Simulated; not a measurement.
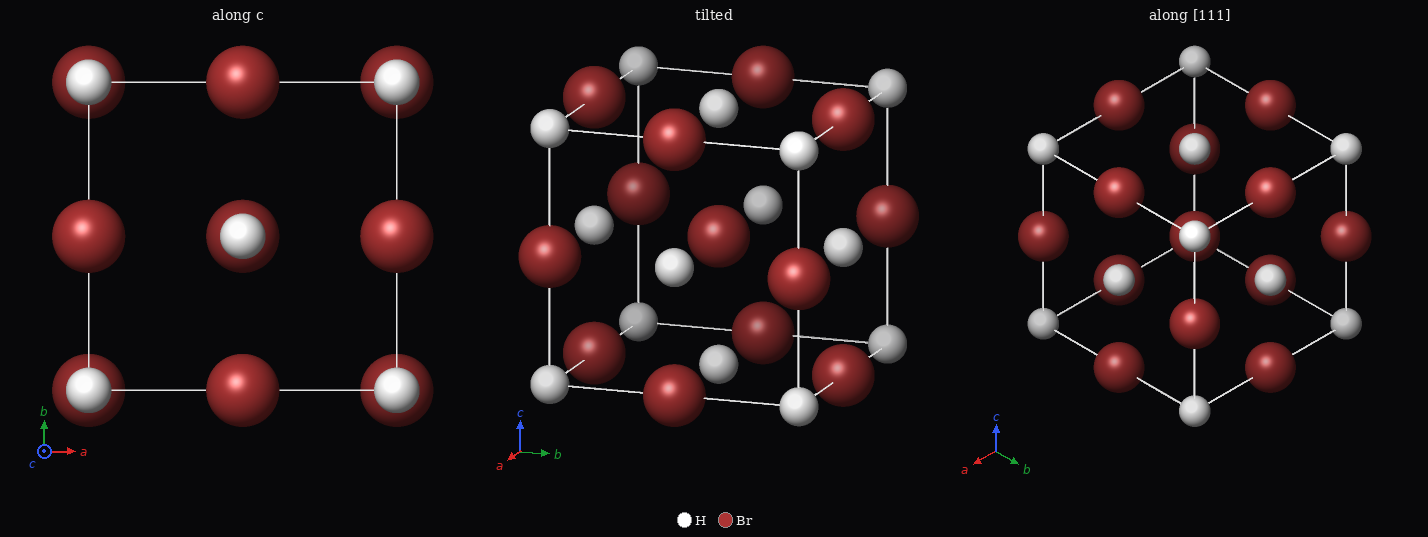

The figure gives a spheres-only picture of the atoms, viewed along the c axis, slightly off an axis and along [111]. The frame is the conventional unit cell; atoms at its boundary are shown with their periodic copies. Cell: a = 5.976 Å, b = 5.976 Å, c = 5.976 Å, α = 90.00°, β = 90.00°, γ = 90.00°.

- The compound is HBr.
- It belongs to space group Fm-3m (No. 225) and has a face-centred cubic lattice.
- The prototype is rock salt (NaCl type).
- Atoms per cell: 8 (4 H, 4 Br).

The structure comes from a structure as deposited in the Crystallography Open Database, with elements exchanged, so it need not be a known form of the compound. The cell was then strained or its atoms displaced on purpose. An electronic-structure calculation with the program was run on it.

At this level of theory the cell isn't at rest (stretched, at -7 GPa), so its distances can differ from those at equilibrium, the more so the softer the solid.

Run time: the PBE single point behind this (2 atoms in its input) took 2 s on one thread (processor not recorded). The command was `dft run input.yaml --threads 1 --pin off --max-ram 1331MiB --backend cpu --events-out ev --progress --plain --runs-dir out`. The program was a development build.
